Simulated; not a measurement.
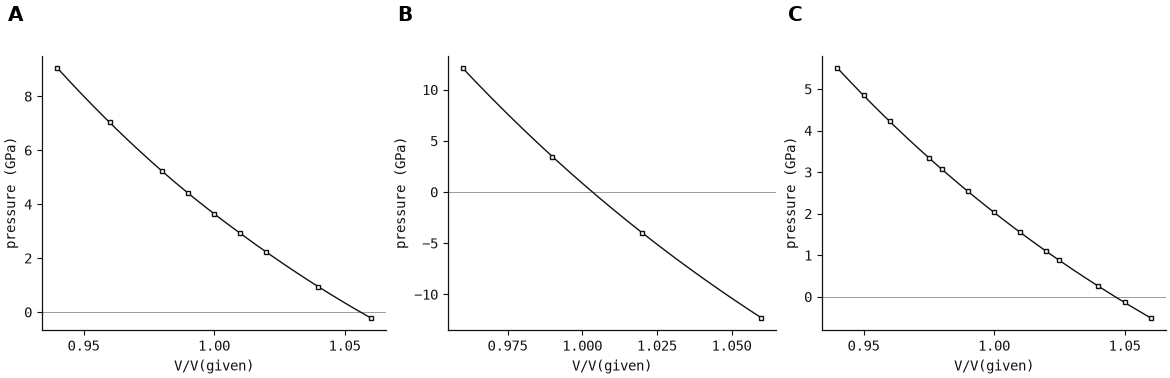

Each panel shows the pressure against V/V(given) for one of these solids: Ge, Fd-3m (No. 227), 22.6 Å³/atom; SnTe, Fm-3m (No. 225), 31.4 Å³/atom; TiC, Fm-3m (No. 225), 10.1 Å³/atom.

Method: periodic Kohn-Sham DFT of a crystal at fixed atoms, scaled to the stated factor times the given cell; pressure positive in compression, energy less spherical unpolarised free atoms. Level: PBE.

> Which panel belongs to which solid?

A is Ge (pressure from −0.214 GPa to 9.045 GPa); B is TiC (pressure from −12.3 GPa to 12.1 GPa); C is SnTe (pressure from −0.507 GPa to 5.502 GPa).

For Ge, limits of the calculation: small gap, it may come from the mesh.

For SnTe, limits of the calculation: no spin-orbit coupling on heavy atoms; small gap, it may come from the mesh.

Time and hardware: 26 timed runs behind this (inputs of 2 atoms) needed 1.9 to 24 s of wall time each (median 5.8 s), on one thread of various Arm Neoverse and Intel Xeon processors. The hosts were shared, and the program was a development build.
